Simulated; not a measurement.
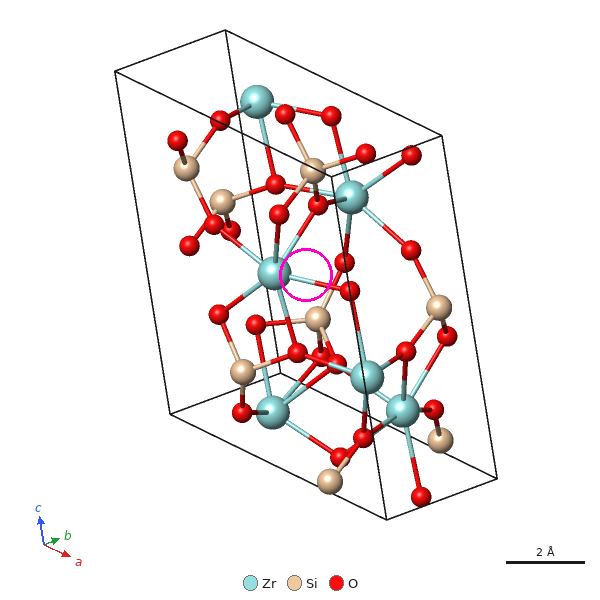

The crystal in a ball-and-stick representation, seen slightly off an axis. The lines enclose the supercell; boundary atoms appear with their images. The host is ZrSiO4, in a cell of 36 sites, and the cell carries a charge of +2. A ring marks the defect's site.

> Where does the cell differ from the host, and how?

An oxygen vacancy. Around the empty site lie four O, two Zr and one Si at about 2.3 to 2.6 Å.

Results below were computed with an electronic-structure code, DFT PBEsol, scalar-relativistic, plane waves, PAW; the settings were 420 eV cutoff, a 2×2×2 k-point grid, Gaussian smearing of 0.02 eV, collinear spins.

> Does the defective cell carry a moment?

No net moment in this solution.

The atoms were relaxed in the host's cell with the program, DFT PBEsol, scalar-relativistic, plane waves, PAW.

Run time: the PBEsol relaxation behind this (35 atoms in its input) took 2.9 min of wall time on 8 threads of Arm Neoverse V1, with a peak memory of 2.6 GiB. The machine was shared with other jobs. The program was a development build.
